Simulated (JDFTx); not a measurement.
Single-point calculation at one volume of an equation of state, with input and output: Ru

- system: Ru (2 atoms in the cell)
- method: Kohn-Sham DFT of a periodic cell, PBEsol, PseudoDojo-SR-PBEsol-0.4.1-standard, no spin polarisation (JDFTx 1.7.0 (patched build))

The structure derives from an entry of the Crystallography Open Database. It belongs to a series of runs on one base structure; here: volume scaled by 1.04.

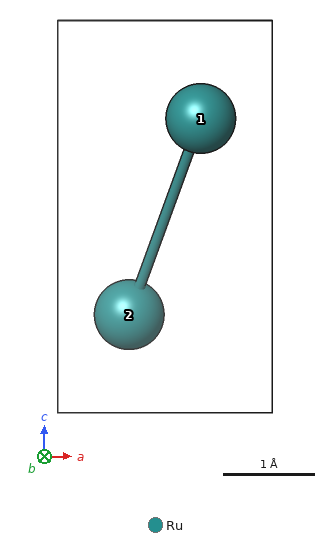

Figure 1. The structure (ball-and-stick view of the cell of the calculation, along the b axis; atoms are numbered from 1 in the order of the input). An atom can appear more than once, as a periodic image. Near neighbours in the periodic cell (some may lie outside the picture): Ru has 12 Ru at 2.69 to 2.74 Å.

Key numbers:

```json
{"quantity": "outcome", "value": "converged"}
{"quantity": "space group (tolerance 0.01 Å)", "value": "P6₃/mmc (194)"}
{"quantity": "electrons treated", "value": "32"}
{"quantity": "free energy", "value": "−5185.5827 eV"}
{"quantity": "Fermi energy", "value": "22.375 eV"}
{"quantity": "gap on the k-point mesh", "value": "none (metallic)"}
{"quantity": "pressure", "value": "−17.09 GPa"}
{"quantity": "largest force (length of the vector)", "value": "under 0.001 eV/Å"}
{"quantity": "hardware", "value": "1 thread of Intel Xeon @ 2.50GHz (Skylake/Cascade Lake), 32 GiB of memory available, shared host"}
{"quantity": "wall time", "value": "1.7 min"}
{"quantity": "peak memory", "value": "0.21 GiB"}
```

The cell is under a tension of 17.1 GPa at this level, so it is not at its equilibrium volume.

The input:
```
lattice \
    5.1805078874    -2.5902539436     0.0000000000 \
    0.0000000000     4.4864514350     0.0000000000 \
    0.0000000000     0.0000000000     8.1980991657
coords-type Lattice
ion Ru     0.6666666667     0.3333333333     0.7500000000 1
ion Ru     0.3333333333     0.6666666667     0.2500000000 1

ion-species pseudo/Ru.upf
elec-cutoff 42 336
elec-ex-corr gga-PBEsol
kpoint-folding 11 11 6
elec-smearing Fermi 0.0018374661
elec-n-bands 23
electronic-SCF nIterations 100 energyDiffThreshold 1e-09
electronic-minimize nIterations 30 energyDiffThreshold 1e-7
forces-output-coords Cartesian

dump-name run.$VAR
dump End Ecomponents EigStats BandEigs Kpoints Forces Stress ElecDensity Dtot KEdensity
```

Run as:
```bash
jdftx -c 1 -i Ru.in -o Ru.out
```

Log:
```
*************** JDFTx 1.7.0 (patched build) ***************

Input parsed successfully to the following command list (including defaults):

basis kpoint-dependent
coords-type Lattice
core-overlap-check vector
coulomb-interaction Periodic
davidson-band-ratio 1.1
dump End Forces ElecDensity KEdensity Dtot BandEigs EigStats Ecomponents Stress Kpoints
dump-name run.$VAR
elec-cutoff 42 336
elec-eigen-algo Davidson
elec-ex-corr gga-PBEsol
elec-n-bands 23 1
elec-smearing Fermi 0.00183747
electronic-minimize  \
	dirUpdateScheme      FletcherReeves \
	linminMethod         DirUpdateRecommended \
	nIterations          30 \
	history              15 \
	knormThreshold       0 \
	maxThreshold         no \
	energyDiffThreshold  1e-07 \
	nEnergyDiff          2 \
	convergeAll          no \
	alphaTstart          1 \
	alphaTmin            1e-10 \
	updateTestStepSize   yes \
	alphaTreduceFactor   0.1 \
	alphaTincreaseFactor 3 \
	nAlphaAdjustMax      3 \
	wolfeEnergy          0.0001 \
	wolfeGradient        0.9 \
	abortOnFailedStep    no \
	fdTest               no
electronic-scf  \
	nIterations	100 \
	energyDiffThreshold	1e-09 \
	residualThreshold	1e-07 \
	mixFraction	0.5 \
	qMetric	0.8 \
	history	10 \
	nEigSteps	2 \
	eigDiffThreshold	1e-08 \
	mixedVariable	Density \
	qKerker	0.8 \
	qKappa	-1 \
	verbose	no \
	mixFractionMag	1.5
exchange-regularization WignerSeitzTruncated
fluid None
fluid-ex-corr lda-TF lda-PZ
fluid-gummel-loop 10 1.000000e-05
fluid-minimize  \
	dirUpdateScheme      PolakRibiere \
	linminMethod         DirUpdateRecommended \
	nIterations          100 \
	history              15 \
	knormThreshold       0 \
	maxThreshold         no \
	energyDiffThreshold  0 \
	nEnergyDiff          2 \
	convergeAll          no \
	alphaTstart          1 \
	alphaTmin            1e-10 \
	updateTestStepSize   yes \
	alphaTreduceFactor   0.1 \
	alphaTincreaseFactor 3 \
	nAlphaAdjustMax      3 \
	wolfeEnergy          0.0001 \
	wolfeGradient        0.9 \
	abortOnFailedStep    no \
	fdTest               no
fluid-solvent H2O 55.338 ScalarEOS \
	epsBulk 78.4 \
	pMol 0.92466 \
	epsInf 1.77 \
	Pvap 1.06736e-10 \
	sigmaBulk 4.62e-05 \
	Rvdw 2.61727 \
	Res 1.42 \
	tauNuc 343133 \
	poleEl 15 7 1
forces-output-coords Cartesian
ion Ru   0.666666666700000   0.333333333300000   0.750000000000000 1
ion Ru   0.333333333300000   0.666666666700000   0.250000000000000 1
ion-species pseudo/Ru.upf
ion-width 0
ionic-minimize  \
	dirUpdateScheme      L-BFGS \
	linminMethod         DirUpdateRecommended \
	nIterations          0 \
	history              15 \
	knormThreshold       0.0001 \
	maxThreshold         no \
	energyDiffThreshold  1e-06 \
	nEnergyDiff          2 \
	convergeAll          no \
	alphaTstart          1 \
	alphaTmin            1e-10 \
	updateTestStepSize   yes \
	alphaTreduceFactor   0.1 \
	alphaTincreaseFactor 3 \
	nAlphaAdjustMax      3 \
	wolfeEnergy          0.0001 \
	wolfeGradient        0.9 \
	abortOnFailedStep    no \
	fdTest               no
kpoint   0.000000000000   0.000000000000   0.000000000000  1.00000000000000
kpoint-folding 11 11 6
latt-move-scale 1 1 1
latt-scale 1 1 1
lattice  \
	   5.180507887400000   -2.590253943600000    0.000000000000000  \
	   0.000000000000000    4.486451435000000    0.000000000000000  \
	   0.000000000000000    0.000000000000000    8.198099165700000
lattice-minimize  \
	dirUpdateScheme      L-BFGS \
	linminMethod         DirUpdateRecommended \
	nIterations          0 \
	history              15 \
	knormThreshold       0 \
	maxThreshold         no \
	energyDiffThreshold  1e-06 \
	nEnergyDiff          2 \
	convergeAll          no \
	alphaTstart          1 \
	alphaTmin            1e-10 \
	updateTestStepSize   yes \
	alphaTreduceFactor   0.1 \
	alphaTincreaseFactor 3 \
	nAlphaAdjustMax      3 \
	wolfeEnergy          0.0001 \
	wolfeGradient        0.9 \
	abortOnFailedStep    no \
	fdTest               no
lcao-params -1 1e-06 0.00183747
pcm-variant GLSSA13
perturb-minimize  \
	nIterations            0 \
	algorithm              MINRES \
	residualTol            0.0001 \
	residualDiffThreshold  0.0001 \
	CGBypass               no \
	recomputeResidual      no
spintype no-spin
subspace-rotation-factor 1 yes
symmetries automatic
symmetry-threshold 0.0001

---------- Setting up symmetries ----------

Found 24 point-group symmetries of the bravais lattice
Found 24 space-group symmetries with basis
Applied RMS atom displacement 2.99097e-10 bohrs to make symmetries exact.

---------- Initializing the Grid ----------
R =
[      5.18051     -2.59025            0  ]
[            0      4.48645            0  ]
[            0            0       8.1981  ]
unit cell volume = 190.541
G =
[    1.21285    0.70024         -0  ]
[          0    1.40048          0  ]
[          0         -0    0.76642  ]
Minimum fftbox size, Smin = [  44  44  68  ]
Chosen fftbox size, S = [  48  48  70  ]

---------- Initializing tighter grid for wavefunction operations ----------
R =
[      5.18051     -2.59025            0  ]
[            0      4.48645            0  ]
[            0            0       8.1981  ]
unit cell volume = 190.541
G =
[    1.21285    0.70024         -0  ]
[          0    1.40048          0  ]
[          0         -0    0.76642  ]
Minimum fftbox size, Smin = [  32  32  48  ]
Chosen fftbox size, S = [  32  32  48  ]

---------- Exchange Correlation functional ----------
Initalized PBEsol GGA exchange.
Initalized PBEsol GGA correlation.

---------- Setting up pseudopotentials ----------
Width of ionic core gaussian charges (only for fluid interactions / plotting) set to 0

Reading pseudopotential file 'pseudo/Ru.upf':
  'Ru' pseudopotential, 'PBESOL' functional
  Generated using ONCVPSP code by D. R. Hamann
  16 valence electrons, 4 orbitals, 6 projectors, 1001 radial grid points, with lMax = 2
    4S    l: 0   occupation:  2.0   eigenvalue: -2.804534
    4P    l: 1   occupation:  6.0   eigenvalue: -1.704433
    4D    l: 2   occupation:  7.0   eigenvalue: -0.191717
    5S    l: 0   occupation:  1.0   eigenvalue: -0.156874
  Core radius for overlap checks: 1.34 bohrs.

Initialized 1 species with 2 total atoms.

Folded 1 k-points by 11x11x6 to 726 k-points.

---------- Setting up k-points, bands, fillings ----------
Reduced to 64 k-points under symmetry.
Computing the number of bands and number of electrons
Calculating initial fillings.
nElectrons:  32.000000   nBands: 23   nStates: 64

----- Setting up reduced wavefunction bases (one per k-point) -----
average nbasis = 2477.172 , ideal nbasis = 2477.173

---------- Setting up ewald sum ----------
Optimum gaussian width for ewald sums = 2.045194 bohr.
Real space sum over 1521 unit cells with max indices [  6  6  4  ]
Reciprocal space sum over 2057 terms with max indices [  5  5  8  ]

---------- Allocating electronic variables ----------
Initializing wave functions:  linear combination of atomic orbitals
Note: number of bands (23) exceeds available atomic orbitals (20)
Ru pseudo-atom occupations:   s ( 2 0 )  p ( 6 )  d ( 8 )
	FillingsUpdate:  mu: +0.799940064  nElectrons: 32.000000
LCAOMinimize: Iter:   0  F: -190.4288734289090712  |grad|_K:  2.357e-03  alpha:  1.000e+00
	FillingsUpdate:  mu: +0.846317129  nElectrons: 32.000000
LCAOMinimize: Iter:   1  F: -190.4966556780951521  |grad|_K:  2.196e-05  alpha:  6.946e-01  linmin:  2.325e-01  cgtest: -8.509e-01
	FillingsUpdate:  mu: +0.846324749  nElectrons: 32.000000
[... 5 lines of inner loops ...]
	FillingsUpdate:  mu: +0.845943766  nElectrons: 32.000000
LCAOMinimize: Iter:   5  F: -190.4966614943547825  |grad|_K:  3.905e-09  alpha:  6.595e-01  linmin: -1.169e-01  cgtest:  4.283e-01
LCAOMinimize: Encountered beta<0, resetting CG.
LCAOMinimize: Converged (|Delta F|<1.000000e-06 for 2 iters).

-------- Electronic minimization -----------
Will mix electronic density at each iteration.
	FillingsUpdate:  mu: +0.845943766  nElectrons: 32.000000
	FillingsUpdate:  mu: +0.839378964  nElectrons: 32.000000
SCF: Cycle:  0   F: -190.558452138081208   dF: -6.179e-02   |Residual|: 9.381e-02   |deigs|: 1.742e-01
	FillingsUpdate:  mu: +0.824940540  nElectrons: 32.000000
SCF: Cycle:  1   F: -190.566419445425936   dF: -7.967e-03   |Residual|: 2.748e-02   |deigs|: 1.679e-02
	FillingsUpdate:  mu: +0.822179897  nElectrons: 32.000000
SCF: Cycle:  2   F: -190.566639651937521   dF: -2.202e-04   |Residual|: 1.153e-02   |deigs|: 2.953e-03
	FillingsUpdate:  mu: +0.822690587  nElectrons: 32.000000
SCF: Cycle:  3   F: -190.566642999470020   dF: -3.348e-06   |Residual|: 2.665e-03   |deigs|: 8.759e-04
	FillingsUpdate:  mu: +0.822423106  nElectrons: 32.000000
SCF: Cycle:  4   F: -190.566648808623569   dF: -5.809e-06   |Residual|: 1.276e-03   |deigs|: 3.260e-04
	FillingsUpdate:  mu: +0.822123898  nElectrons: 32.000000
SCF: Cycle:  5   F: -190.566649576220271   dF: -7.676e-07   |Residual|: 9.866e-04   |deigs|: 3.787e-04
	FillingsUpdate:  mu: +0.822254355  nElectrons: 32.000000
SCF: Cycle:  6   F: -190.566650407024099   dF: -8.308e-07   |Residual|: 1.681e-04   |deigs|: 1.621e-04
	FillingsUpdate:  mu: +0.822253319  nElectrons: 32.000000
SCF: Cycle:  7   F: -190.566650434348759   dF: -2.732e-08   |Residual|: 7.078e-05   |deigs|: 7.628e-06
	FillingsUpdate:  mu: +0.822264733  nElectrons: 32.000000
SCF: Cycle:  8   F: -190.566650443759471   dF: -9.411e-09   |Residual|: 2.501e-05   |deigs|: 1.514e-05
	FillingsUpdate:  mu: +0.822263036  nElectrons: 32.000000
SCF: Cycle:  9   F: -190.566650444993485   dF: -1.234e-09   |Residual|: 2.080e-05   |deigs|: 5.881e-06
	FillingsUpdate:  mu: +0.822260307  nElectrons: 32.000000
SCF: Cycle: 10   F: -190.566650445358391   dF: -3.649e-10   |Residual|: 4.089e-06   |deigs|: 5.959e-06
	FillingsUpdate:  mu: +0.822258786  nElectrons: 32.000000
SCF: Cycle: 11   F: -190.566650445356345   dF: +2.046e-12   |Residual|: 8.126e-06   |deigs|: 5.627e-06
	FillingsUpdate:  mu: +0.822260023  nElectrons: 32.000000
SCF: Cycle: 12   F: -190.566650445423420   dF: -6.708e-11   |Residual|: 2.909e-06   |deigs|: 2.505e-05
	FillingsUpdate:  mu: +0.822259952  nElectrons: 32.000000
SCF: Cycle: 13   F: -190.566650445427200   dF: -3.780e-12   |Residual|: 2.291e-06   |deigs|: 1.530e-05
SCF: Converged (|Delta E|<1.000000e-09 for 2 iters).

Setting wave functions to eigenvectors of Hamiltonian

# Stress tensor in Cartesian coordinates [Eh/a0^3]:
[  0.000567241  1.26434e-14            0  ]
[  1.26435e-14  0.000567241            0  ]
[            0            0  0.000607748  ]

# Ionic positions in lattice coordinates:
ion Ru   0.666666666666667   0.333333333333333   0.750000000000000 1
ion Ru   0.333333333333333   0.666666666666667   0.250000000000000 1

# Forces in Cartesian coordinates:
force Ru  -0.000000000000000   0.000000000000000   0.000000000000000 1
force Ru  -0.000000000000000   0.000000000000000   0.000000000000000 1

# Energy components:
   Eewald =     -161.8621964347702544
       EH =       29.2042365707042073
     Eloc =     -115.7454078166688589
      Enl =       15.2901216339916974
      Exc =      -33.8893899391533324
 Exc_core =       11.4784855165060975
       KE =       64.9581485132330982
-------------------------------------
     Etot =     -190.5660019561573222
       TS =        0.0006484892698904
-------------------------------------
        F =     -190.5666504454272001

IonicMinimize: Iter:   0  F: -190.566650445427200  |grad|_K:  5.464e-36
IonicMinimize: Converged (|grad|_K<1.000000e-04).

#--- Lowdin population analysis ---
# oxidation-state Ru +0.095 +0.095

Dumping 'run.eigStats' ...
	eMin: -1.857977 at state 0 ( [ +0.000000 +0.000000 +0.000000 ] spin 0 )
	HOMO: +0.821747 at state 12 ( [ +0.000000 +0.272727 +0.000000 ] spin 0 )
	mu  : +0.822260
	LUMO: +0.823026 at state 48 ( [ +0.181818 +0.272727 +0.000000 ] spin 0 )
	eMax: +1.502012 at state 4 ( [ +0.000000 +0.090909 +0.000000 ] spin 0 )
	HOMO-LUMO gap: +0.001279
	Optical gap  : +0.007671 at state 26 ( [ +0.090909 +0.090909 +0.333333 ] spin 0 )
Done!
```
